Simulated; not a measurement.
Input

```
crystal:
  lattice:
    - [7.7365256449, 0.0, 5.0662400534]
    - [-7.7365256449, 0.0, 5.0662400534]
    - [0.0, -7.7365256449, -5.0662400534]
  atoms:
    - { symbol: Sr, position: [0.9893878446, 0.4893878446, 0.25] }
    - { symbol: Sn, position: [0.2393878446, 0.7393878446, 0.75] }
    - { symbol: Sn, position: [0.2393878446, 0.2393878446, 0.25] }
    - { symbol: Sn, position: [0.7393878446, 0.7393878446, 0.25] }
    - { symbol: Sn, position: [0.9893878446, 0.9893878446, 0.75] }
    - { symbol: Sn, position: [0.4893878446, 0.4893878446, 0.75] }
    - { symbol: Sn, position: [0.4893878446, 0.9893878446, 0.25] }
    - { symbol: Sn, position: [0.7393878446, 0.2393878446, 0.75] }
    - { symbol: Sn, position: [0.5106121554, 0.7606121554, 0.5] }
    - { symbol: Sn, position: [0.7606121554, 0.0106121554, 1.0] }
    - { symbol: Sn, position: [0.7606121554, 0.5106121554, 0.5] }
    - { symbol: Sn, position: [0.2606121554, 0.0106121554, 0.5] }
    - { symbol: Sn, position: [0.5106121554, 0.2606121554, 1.0] }
    - { symbol: Sn, position: [0.0106121554, 0.7606121554, 1.0] }
    - { symbol: Sn, position: [0.0106121554, 0.2606121554, 0.5] }
    - { symbol: Sn, position: [0.2606121554, 0.5106121554, 1.0] }
    - { symbol: O, position: [0.0, 0.25, 0.25] }
    - { symbol: O, position: [0.25, 0.5, 0.75] }
    - { symbol: O, position: [0.25, 1.0, 0.25] }
    - { symbol: O, position: [0.75, 0.5, 0.25] }
    - { symbol: O, position: [0.0, 0.75, 0.75] }
    - { symbol: O, position: [0.5, 0.25, 0.75] }
    - { symbol: O, position: [0.5, 0.75, 0.25] }
    - { symbol: O, position: [0.75, 0.0, 0.75] }
    - { symbol: O, position: [0.25, 0.25, 0.5] }
    - { symbol: O, position: [0.5, 0.5, 1.0] }
    - { symbol: O, position: [0.5, 0.0, 0.5] }
    - { symbol: O, position: [0.0, 0.5, 0.5] }
    - { symbol: O, position: [0.25, 0.75, 1.0] }
    - { symbol: O, position: [0.75, 0.25, 1.0] }
    - { symbol: O, position: [0.75, 0.75, 0.5] }
    - { symbol: O, position: [0.0, 0.0, 1.0] }
  host:
    lattice:
      - [3.8682628224, 0.0, 0.0]
      - [0.0, 3.8682628224, 0.0]
      - [0.0, 0.0, 5.0662400534]
    atoms:
      - { symbol: Sn, position: [0.0, 0.5, 0.2287756892] }
      - { symbol: Sn, position: [0.5, 0.0, 0.7712243108] }
      - { symbol: O, position: [0.5, 0.5, 0.0] }
      - { symbol: O, position: [0.0, 0.0, 0.0] }
basis:
  ecutwfc: 420
  xc_grid: 2
kpoints:
  mp_grid: { grid: [3, 3, 3], shift: [0.0, 0.0, 0.0] }
hamiltonian:
  xc: pbe
scf:
  occupations: { method: gaussian, width: 0.02 }
output:
  forces: true
  stress: false
  eigenvalues: true
  charged_corrections:
    defect_position: [0.98938784, 0.48938784, 0.25]
    epsilon: [[22.126, 0.0, 0.0], [0.0, 22.126, 0.0], [0.0, 0.0, 11.7743]]
  write_density: true
  write_potential: true
  elf: true
  volumetric_format: npy
relax:
  adjacent_minimum: "off"
  f_tol: 0.025
  max_steps: 45
```

Launched as:

```sh
dft run input.yaml --threads 4 --pin off --max-ram 10240MiB --backend cpu --events-out ev --progress --plain --runs-dir out
```

The fields are those of the run's last geometry, not of the input's.

Theory: DFT PBE, scalar-relativistic, plane waves, PAW.

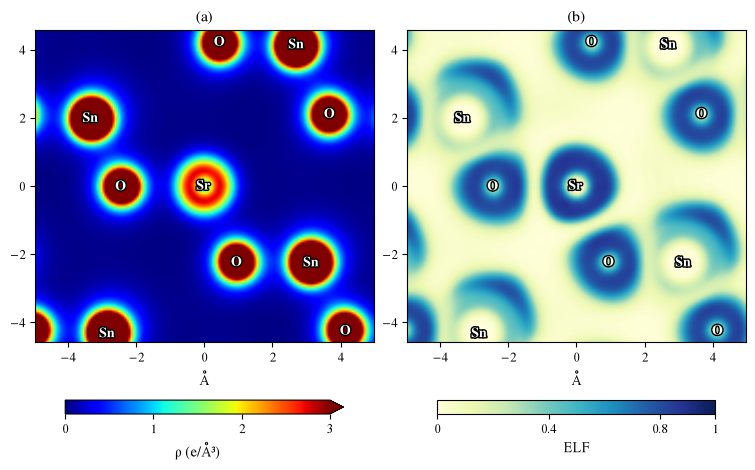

SrSn15O16 (cell with a defect). (a) valence electron density; (b) electron localisation function on the (001) plane of the calculation cell.

Core electrons are frozen (PAW), and the valence fields are smoothed inside the atomic spheres.

**Describe what can be read from this map.**

The plane passes through Sr, Sn and O nuclei.
Sn–O (2.19 Å): the density is about 0.5 e/Å³ at the midpoint; the ELF peaks at about 0.80 in the valence shell of O, 0.6 Å from its nucleus, and is about 0.20 at the midpoint; no shared electron pair shows on this line.
Sr–O (2.44 Å): the density is about 0.31 e/Å³ at the midpoint; the ELF peaks at about 0.85 in the valence shell of O, 0.7 Å from its nucleus, and drops to about 0.10 between the two atoms; a closed-shell, largely ionic contact.
Sn–O (2.24 Å): the density is about 0.46 e/Å³ at the midpoint; the ELF peaks at about 0.85 in the valence shell of O, 0.6 Å from its nucleus, and is about 0.20 at the midpoint (no shared electron pair shows on this line).
Between the atoms the lowest density in this plane is 0.01 e/Å³.
The features right at Sr lie inside the PAW spheres, where the map follows smoothed inner orbitals and isn't to be read closely.

Cost: the PBE relaxation behind this (32 atoms in its input) took 99 s on 4 threads of Intel Xeon Platinum 8488C (Sapphire Rapids), with a peak memory of 2.6 GiB. The machine was shared with other jobs. The program was a development build.
